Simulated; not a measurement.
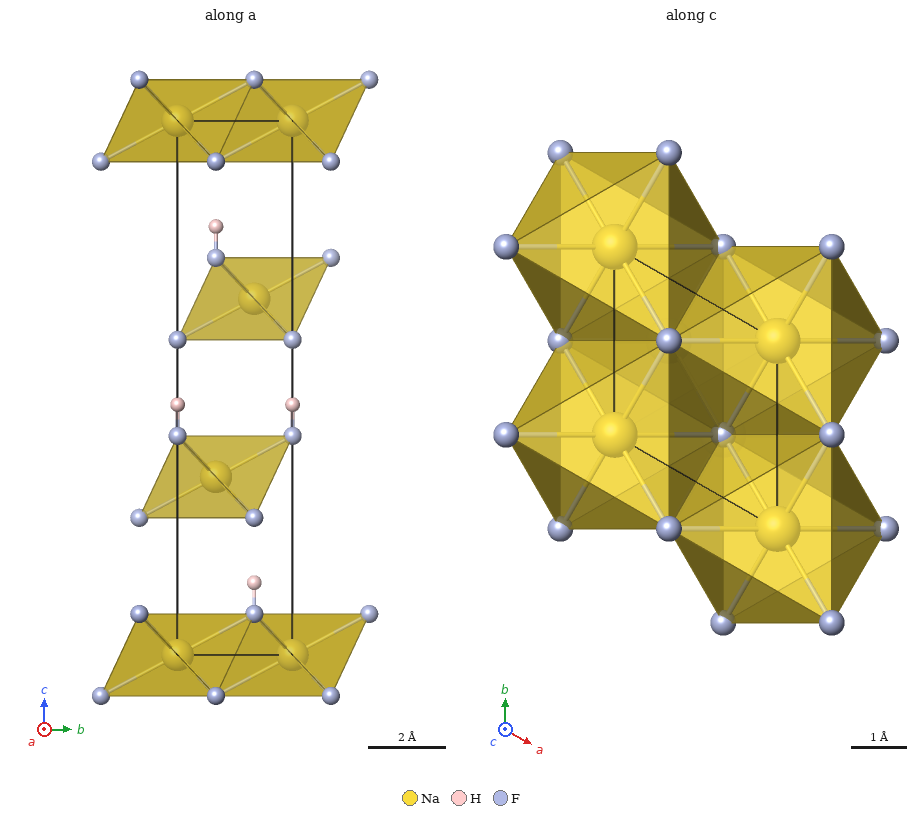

The structure above is drawn in polyhedral style and viewed along the a axis and along the c axis. The conventional unit cell is outlined; an atom on or near a face, edge or corner is repeated at each equivalent position. Some neighbours outside the box are added.

NaHF$_{2}$, space group R3m (No. 160), a = 3.46 Å, b = 3.46 Å, c = 13.92 Å, α = 90.00°, β = 90.00°, γ = 120.00°.

Setup: DFT PBEsol, scalar-relativistic, plane waves, PAW; plane waves up to 420 eV, k-points about 0.24 Å⁻¹ apart, Gaussian smearing of 0.05 eV, no spin polarisation.

Does it come out as a metal, or with a gap?

Answer. An insulator at this level, with a gap of 5.37 eV on the k-mesh (the true edges may lie between mesh points, so the gap can be somewhat smaller).

What pressure does the calculation give for this cell?

Answer. The computed pressure is 11.4 GPa (compressed: it would expand). The stress isn't hydrostatic: its largest component is 29.5 GPa in size.

The model was built from a structure as deposited in the Crystallography Open Database. The cell was then strained or its atoms displaced on purpose. A calculation with the program used it as input.

At this level of theory the cell isn't at rest (compressed, at 11 GPa and forces up to 12.7 eV/Å), so its distances can differ from those at equilibrium, the more so the softer the solid.

Time and hardware: the PBEsol single point behind this (4 atoms in its input) took 4.3 s of wall time on one thread (processor not recorded). The program was a development build.
